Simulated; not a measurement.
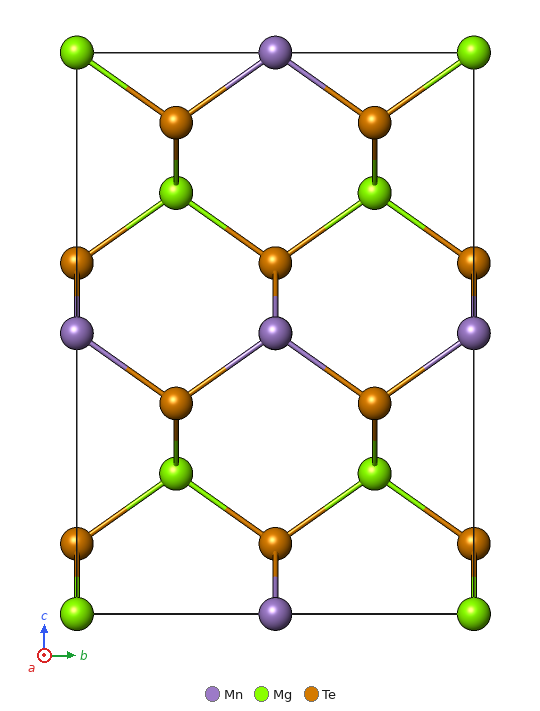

Ball-and-stick representation of a periodic structure, projected along the a axis. The box is the conventional unit cell; atoms on or close to its faces, edges and corners are drawn wherever they repeat.

Edges and angles: a = 9.001 Å, b = 9.001 Å, c = 12.729 Å, α = 90.00°, β = 90.00°, γ = 90.00°.

The composition is Mg5Mn3Te8.

Question: To which lattice type does it belong?

Answer: Body-centred tetragonal.

Question: Give the coordination environment of Mg.

Answer: Four Te in a tetrahedral arrangement at about 2.8 Å.

Question: In how many dimensions do the bonds extend?

Answer: The bonds build a three-dimensional framework.

The structure comes from a structure listed in the Materials Project, with elements exchanged, so it need not be a known form of the compound. Earlier steps of the study may have refined or changed the cell and positions. It was set up as input for a calculation with the program.

Time and hardware: the PBEsol cell relaxation behind this (16 atoms in its input) was stopped at its time limit after 4.6 min of wall time on 2 threads of AMD EPYC 7R43 (Zen 3), with a peak memory of 3.1 GiB. The host was shared, so the time is rough. The program was a development build.
